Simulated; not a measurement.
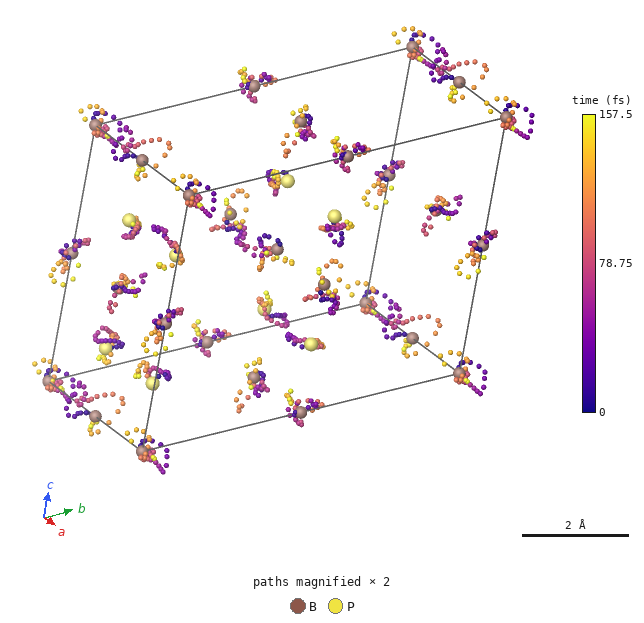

Molecular dynamics of a 16-atom cell of BP (set up in F-43m), 158 fs long. Dots mark each atom's position at evenly spaced times, coloured by time; spheres stand at the starting positions. The excursions are magnified 2 times. Seen slightly off an axis in the reduced simulation cell.

Level of theory: DFT PBE, scalar-relativistic, plane waves, PAW. Set-up: plane-wave cutoff 420 eV; k-point mesh 2 × 2 × 2; Fermi-Dirac smearing 0.155 eV; volume 1.06 times that of the reference crystal; Langevin thermostat and barostat (NPT); set temperature 1800 K; time step 1.5 fs; friction 0.05 per fs; target pressure 2 GPa.

### Describe the motion.

In the second half of the run the atoms are, in the root-mean-square, this far from where they began (common drift taken out): B 0.20 Å, P 0.17 Å. That is small against the typical shortest distance between atoms in the first frame, about 2.0 Å: the atoms vibrate about their sites and the arrangement holds. Over the second half the temperature averages 1752 K (spread ±403 K). The potential energy in the second half lies on average 203 meV per atom above the first frame. The mean pressure there is −1.5 GPa. The volume ends −1.9 % from the start. The conserved quantity stays between −1.1 and 0.66 meV per atom of its start. A straight-line fit has a slope that amounts to −0.89 meV per atom over 158 fs (0.4 % of the mean kinetic energy), and the ripple about it is 0.6 % of the kinetic energy's fluctuation. With a drift under 2 % and a ripple under 7 %, the integration is accurate.

The run took about 6 core-minutes on a shared host.
